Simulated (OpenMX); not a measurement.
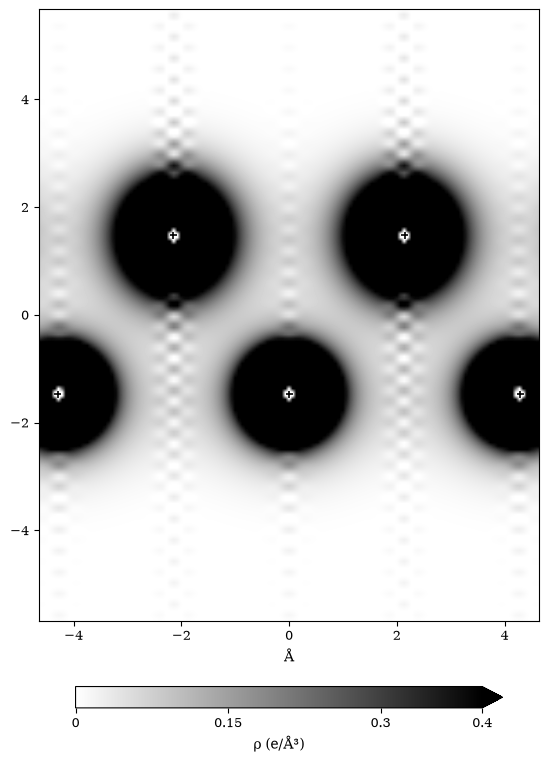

The valence charge density (pseudo) on a plane through atoms (crosses mark nuclei in the plane).

The calculation used Kohn-Sham DFT of a periodic cell, PBE, OpenMX 2013 PBE set (OpenMX).

Candidates:
A. Al, a = 2.81 Å, b = 2.81 Å, c = 4.87 Å, α = 90.00°, β = 90.00°, γ = 120.00°. Space group P-1; a structure from a database of computed crystals, not necessarily the ambient phase; changed on purpose from its base cell (functions added to the quick basis (s p d f) = 2 2 2 2; atoms moved at random by about 0.15 A); not relaxed (largest force 0.6 eV/Å).
B. Ge (slab), a = 4.00 Å, b = 4.00 Å, c = 22.43 Å, α = 90.00°, β = 90.00°, γ = 120.00°. Not relaxed (largest force component 0.3 eV/Å).
C. CdTe, a = 3.04 Å, b = 3.04 Å, c = 31.57 Å, α = 90.00°, β = 90.00°, γ = 90.00°. 

Question: Which candidate gave the map?

Answer: Candidate C: CdTe on the (11̄0) plane of the calculation cell, a cut from vacuum to vacuum, which holds Cd and Te. Cd–Te (3.65 Å): the density is about 0.09 e/Å³ at the midpoint.

Run times: 3 timed runs behind this took 4 to 5.1 min of wall time each, on one thread of Arm Neoverse V1 or Intel Xeon Platinum 8259CL (Skylake/Cascade Lake). For example: PBE single point (6 atoms), 4.8 min; PBE band structure (2 atoms), 5.1 min. The times give a sense of scale, and aren't a controlled comparison. The hosts were shared with other jobs.
